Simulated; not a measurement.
```
Pd Nb
1.0
     2.77735    0.00000    0.00000
     0.00000    3.86406    0.00000
     0.00000    0.00000    8.26862
Pd Nb
4 2
Cartesian
  0.0000 0.0000 2.7569
  1.3887 1.9320 6.8912
  0.0000 0.0000 5.5117
  1.3887 1.9320 1.3774
  0.0000 0.0000 0.0000
  1.3887 1.9320 4.1343
```

Space group Immm; a cell that goes back to a database of computed crystals (as listed there, or changed since), not necessarily the ambient phase; computed pressure about 12 GPa in this cell.

Method: Kohn-Sham DFT of a periodic cell, r2SCAN, built-in PAW.

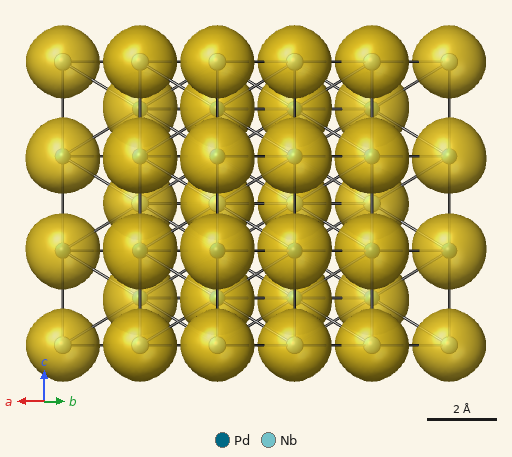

NbPd2. Isosurface of the valence charge density (pseudo) at 0.5 e/Å³ (yellow), seen along [110]. Sticks mark near contacts.

Question: How is the density connected at this value?

Answer: At this value the density breaks into separate islands; it holds about 85 % of the electrons treated as valence (semicore included). It bridges none of the near contacts. It is pinched off along the sampled Nb–Pd (2.75 Å), Pd–Pd (2.75 Å) and Nb–Nb (2.78 Å) contacts. On the grid the lowest density along these lines, outside the cores, is 0.33 e/Å³ (Nb–Pd, 2.75 Å), 0.3 e/Å³ (Pd–Pd, 2.75 Å) and 0.36 e/Å³ (Nb–Nb, 2.78 Å).

Run time: a run of the r2SCAN single point behind this (3 atoms in its input) took 23 s of wall time on 2 threads of Intel Xeon Platinum 8375C (Ice Lake), with a peak memory of 0.79 GiB. Launch command: `dft run input.yaml --threads 2 --pin off --max-ram 5632MiB --backend cpu --events-out ev --progress --plain --runs-dir out`. The host was shared, so the time is rough. The program was a development build.
